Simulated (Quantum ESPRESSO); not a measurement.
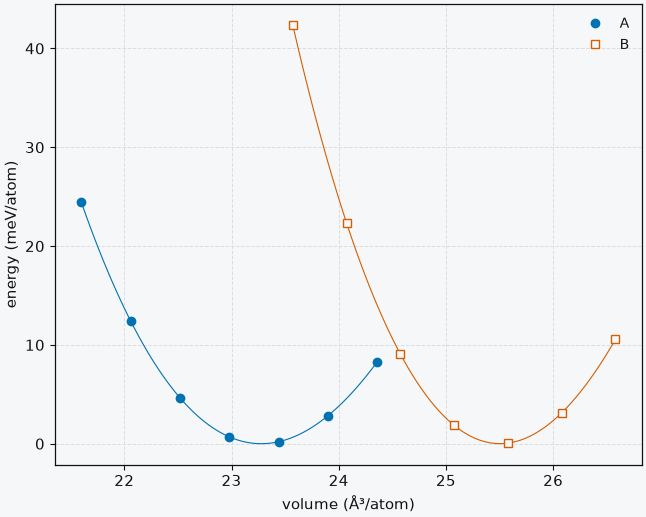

The figure compares two calculations of the energy against volume, each curve from its own zero. The first is for CaS, space group Fm-3m (No. 225).

The cell holds 2 atoms.

Method: plane-wave DFT, no spin polarisation; energies at scaled volumes of the given cell, shape and fractions fixed, counted from the fit's minimum, third-order Birch-Murnaghan fit (Quantum ESPRESSO 7.5). Level: PBE.

k mesh 8×8×8; occupations Fermi–Dirac; smearing width 0.05 eV; potentials SSSP 1.3 efficiency PBE; wave cutoff 748.3 eV; density cutoff 5987 eV.

In the second, Ca is replaced by La on all its sites, which gives LaS in the same structure.

Q: Which of A and B is the second calculation, and what did the change do?

A: B. The equilibrium volume rises from 23.28 to 25.50 Å³/atom (+10 %) and the bulk modulus rises from 57.0 to 80.2 GPa (+41 %).

V0 and the bulk modulus come from third-order Birch–Murnaghan fits.

Timing: of two timed runs behind this (PBE equation of state; inputs of 2 atoms), the shorter took 3.1 min of wall time and the longer 9.2 min, on one thread of Arm Neoverse V1 or Intel Xeon Platinum 8488C (Sapphire Rapids). The hosts were shared, so the times are rough.
